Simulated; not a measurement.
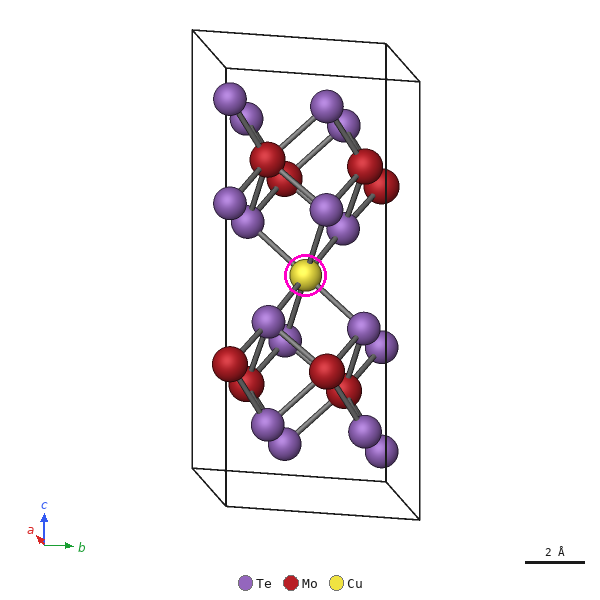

Structure drawing (ball-and-stick), viewed from a general direction. Lines trace the edges of the supercell. The host is Te₂Mo, in a cell of 24 sites, and the cell carries a charge of +1. A ring marks the defect's site.

Q: What imperfection does the supercell contain?

A: An interstitial copper atom. It is bonded to six Te in a distorted octahedral arrangement at about 2.8 Å.

Setup: unnamed code, DFT PBE, scalar-relativistic, plane waves, PAW; a kinetic-energy cutoff of 420 eV, k-point mesh 2×2×2, Gaussian smearing of 0.01 eV, collinear spins.

Q: Is there a net spin in the supercell?

A: No net moment in this solution.

The atoms were relaxed in the host's cell with DFT PBE, scalar-relativistic, plane waves, PAW.

Run time: the PBE relaxation behind this (25 atoms in its input) took 78 s of wall time on 4 threads of Intel Xeon 6975P-C (Granite Rapids), with a peak memory of 4 GiB. The machine was shared, and the program was a development build.
